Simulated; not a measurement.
Here is a crystal structure:

```
Si
1.0
     8.53169    0.00000    0.00000
     0.00000    4.98994    0.00000
    -0.10405    0.00000    5.09110
Si
16
Direct
  0.75060 0.93767 0.16963
  0.74940 0.56233 0.83037
  0.75060 0.06233 0.66963
  0.74940 0.43767 0.33037
  0.95162 0.76052 0.52193
  0.45162 0.73948 0.02193
  0.54838 0.73948 0.47807
  0.04838 0.76052 0.97807
  0.25060 0.43767 0.16963
  0.24940 0.06233 0.83037
  0.25060 0.56233 0.66963
  0.24940 0.93767 0.33037
  0.45162 0.26052 0.52193
  0.95162 0.23948 0.02193
  0.04838 0.23948 0.47807
  0.54838 0.26052 0.97807
```

Q: Summarise the structure in words.

A: The element is silicon. The structure has C2/c (No. 15) symmetry and a base-centred monoclinic lattice. The cell holds 16 atoms. The numbers of neighbours within bonding distance are Si 6 to 9 (mean 7.5).

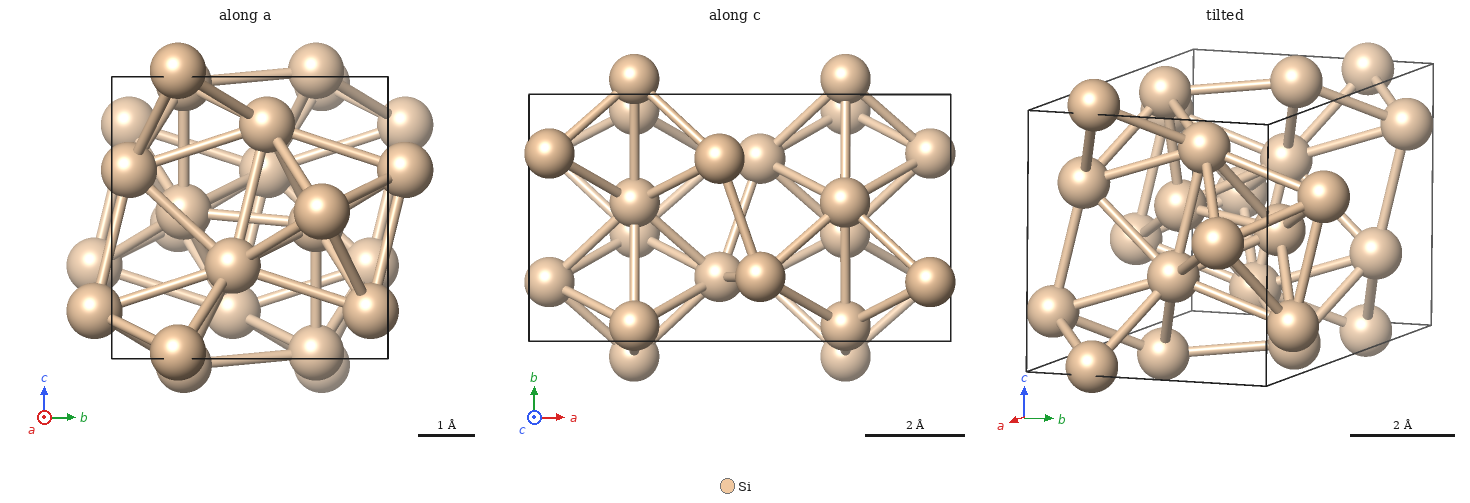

View along the a axis, along the c axis and slightly off an axis, drawn as a ball-and-stick model. Atoms at the boundary of the conventional unit cell (the box) are drawn once for each face, edge or corner they touch.

It goes back to a structure listed in the Materials Project. The cell was then strained or its atoms displaced on purpose. The program was used for an electronic-structure calculation on it.

At this level of theory the cell isn't at rest (compressed, at 11 GPa and force components up to 0.7 eV/Å), so its distances can differ from those at equilibrium, the more so the softer the solid.

Cost: the PBE single point behind this (8 atoms in its input) needed 57 s of wall time on one thread (processor not recorded). Command: `dft run input.yaml --threads 1 --pin off --max-ram 2560MiB --backend cpu --events-out ev --progress --plain --runs-dir out`. The program was a development build.
